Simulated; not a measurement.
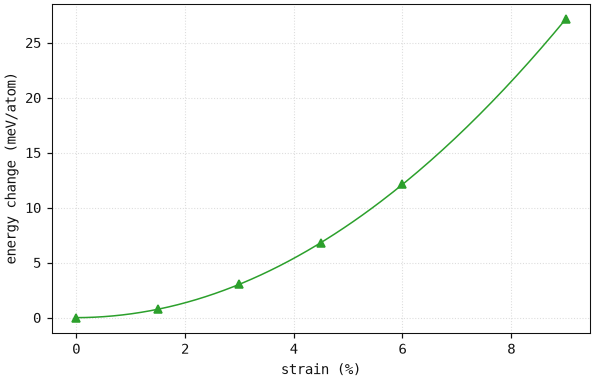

The figure shows the energy change against strain.

Method: energy, stress and cell of a relaxed crystal along a series of strains, atoms and what the cell freedom names relaxed within the symmetry; stress is positive in compression; plane waves with PAW datasets, Γ-centred k mesh; energies extrapolated to zero smearing. Level: r2SCAN, no spin polarisation.

Question: For which of these solids was it computed?
A. P, Pmna (No. 53), 132.9 Å³/atom, strain kind uniaxial c
B. Cu, P6_3/mmc (No. 194), 11.4 Å³/atom, strain kind biaxial ab
C. Si, P6_3/mmc (No. 194), 20.2 Å³/atom, strain kind shear ca

Answer: C, Si: energy change from 0.00 meV/atom to 27.13 meV/atom. The others give: Cu, energy change from 0.00 meV/atom to 23.05 meV/atom; P, energy change from 0.00 meV/atom to 6.78 meV/atom.

For Cu, limits of the calculation: given cell holds a small stress on this mesh.

For P, limits of the calculation: a crossing between the sampled k points may be missed; xc potential rough in thin density.

For Si, limits of the calculation: a crossing between the sampled k points may be missed.

Timing: 16 timed runs behind this (inputs of 4 atoms) needed 3.9 s to 6.4 min of wall time each (median 3.7 min), on one thread of various AMD EPYC, Arm Neoverse and Intel Xeon processors. The hosts were shared, and the program was a development build.
